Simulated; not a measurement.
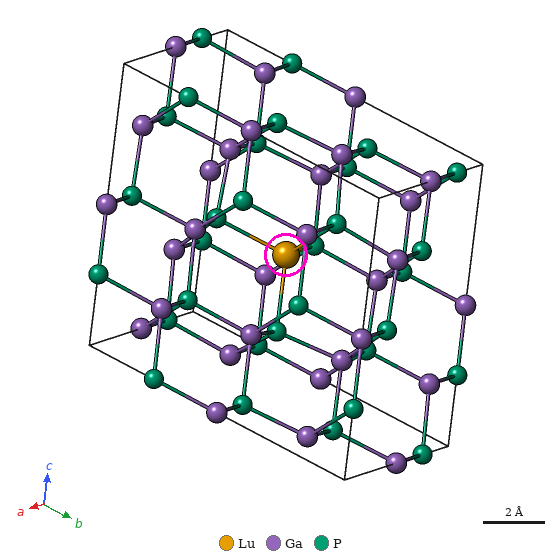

Drawn in the ball-and-stick manner and seen slightly off an axis. Thin lines show the supercell, with boundary atoms drawn in all their periodic places. The host is GaP, in a cell of 32 sites, and the cell is neutral. A ring marks the defect's site.

How does this supercell depart from the perfect host?

Lutetium on a gallium site (a substitutional impurity). It is bonded to four P in a tetrahedral arrangement at about 2.6 Å.

The atoms were relaxed in the host's cell with the program, DFT PBE, scalar-relativistic, plane waves, PAW.

Cost: the PBE relaxation behind this (32 atoms in its input) needed 19 s on 8 threads of Arm Neoverse V2, with a peak memory of 1.6 GiB. The machine was shared with other jobs. The program was a development build.
